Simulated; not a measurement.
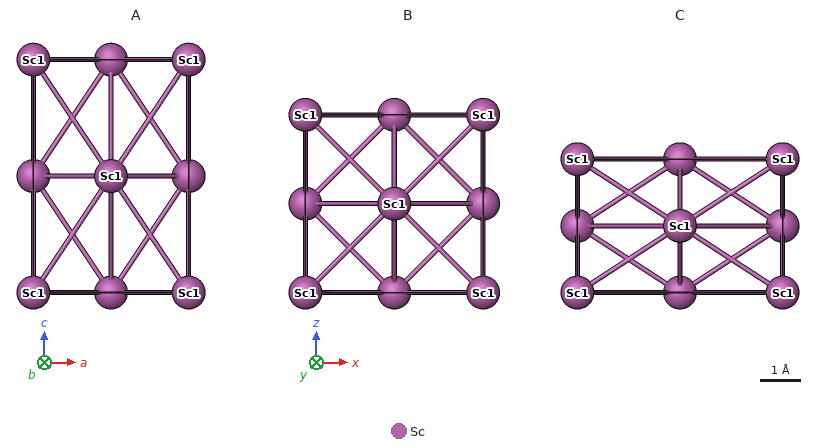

Crystalline Sc (Fm-3m): the ratio of the cell's length along z to its lengths across, counted as 1 for the reference, is changed at fixed volume (a tetragonal or Bain path), with the atoms kept at their fractional coordinates. x, y and z are the Cartesian axes of the input. The picture is a ball-and-stick view of the conventional cell (4 times the calculation's cell), seen along the b axis. Lengths and directions refer to the drawn axes.

These are results of DFT PBEsol, scalar-relativistic, plane waves, PAW, not measurements. (plane-wave cutoff 420 eV; k-point mesh 20 × 20 × 20; occupations gaussian; smearing width 0.15 eV; no spin polarisation). Energies (free energies at the smearing named) are counted from the cell as listed in its source, which wasn't relaxed.

### Rank the frames from lowest to highest energy.

Lowest first: B (the relative ratio 1.00, 0 meV/atom), C (the relative ratio 0.65, 63 meV/atom), A (the relative ratio 1.50, 342 meV/atom). Over the whole scan: of the computed points the lowest is at the relative ratio 1.00, 0 meV/atom. At the ends of the scan the energy is 63 meV/atom (0.65) and 342 meV/atom (1.50). The distortion takes the space group from Fm-3m to I4/mmm, except for Im-3m at 0.707. At the relative ratio 1.50 the cell of the drawing goes a 4.541 → 3.967 Å, b 4.541 → 3.967 Å, c 4.541 → 5.950 Å.

Run times: 13 of the runs behind this (PBEsol single point) took 3.4 to 11 s of wall time each (median 8.1 s), on one thread of Arm Neoverse V1. Launch command: `dft run input.yaml --threads 1 --pin off --max-ram 2560MiB --backend cpu --events-out ev --progress --plain --runs-dir out`. The hosts were shared, and the program was a development build.
